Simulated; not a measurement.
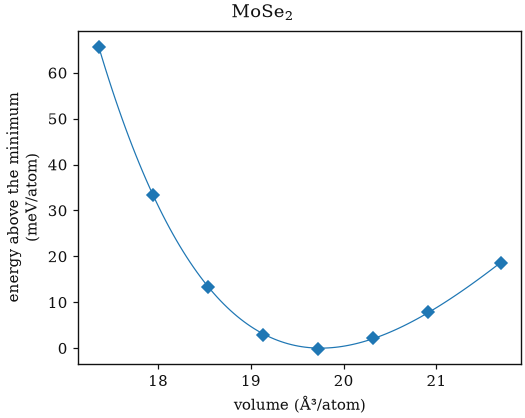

The picture above shows the energy above the minimum against volume for MoSe₂, space group P6_3/mmc (No. 194).

Starting cell:
```yaml
crystal:
  lattice:
    - [3.27620, 0.00000, 0.00000]
    - [-1.63810, 2.83727, 0.00000]
    - [0.00000, 0.00000, 12.73177]
  atoms:
    - { symbol: Mo, position: [0.33333, 0.66667, 0.25000] }
    - { symbol: Mo, position: [0.66667, 0.33333, 0.75000] }
    - { symbol: Se, position: [0.33333, 0.66667, 0.61848] }
    - { symbol: Se, position: [0.66667, 0.33333, 0.11848] }
    - { symbol: Se, position: [0.33333, 0.66667, 0.88152] }
    - { symbol: Se, position: [0.66667, 0.33333, 0.38152] }
```

Method: third-order Birch-Murnaghan fit to density functional energies at scaled volumes of the given relaxed cell, shape and atoms relaxed at each volume (as far as symmetry leaves them free); energies count from the fitted minimum; plane waves with PAW datasets, Γ-centred k mesh. Level: PBE with D3(BJ), no spin polarisation.

- wave cutoff: 420 eV
- k mesh: 12×12×2
- occupations: Gaussian
- smearing width: 0.02 eV

From this curve and the settings, what does the calculation give for the pressure and gap on the k mesh at the same points?

The pressure falls from 10.68 GPa at volume 17.358 Å³/atom to −2.35 GPa at 21.697 Å³/atom, and changes sign near 19.74 Å³/atom. The gap on the k mesh stays open and runs from 0.335 eV at volume 17.358 Å³/atom to 1.120 eV at 21.697 Å³/atom.

| volume (Å³/atom) | pressure (GPa) | gap on the k mesh (eV) |
| --- | --- | --- |
| 17.358 | 10.68 | 0.335 |
| 17.949 | 6.96 | 0.452 |
| 18.541 | 4.01 | 0.562 |
| 19.133 | 1.72 | 0.667 |
| 19.725 | 0.02 | 0.773 |
| 20.316 | −1.14 | 0.877 |
| 20.908 | −1.88 | 0.980 |
| 21.697 | −2.35 | 1.120 |

Keep in mind: a crossing between the sampled k points may be missed; coarse k mesh; pressure derivative unusual.

Wall-clock times with 6 atoms in the input, where recorded: PBE+D3(BJ) cell relaxation, 18 s on 2 threads of Intel Xeon 6975P-C (Granite Rapids); PBE+D3(BJ) fixed-volume relaxation (7 runs), 75 to 99 s each on one thread of Intel Xeon Platinum 8259CL (Skylake/Cascade Lake). Launch command of the longest: `dft run input.yaml --threads 1 --pin off --max-ram 2560MiB --backend cpu --events-out ev --progress --plain --runs-dir out`. The times give a sense of scale, and aren't a controlled comparison. The hosts were shared with other jobs. The program was a development build.
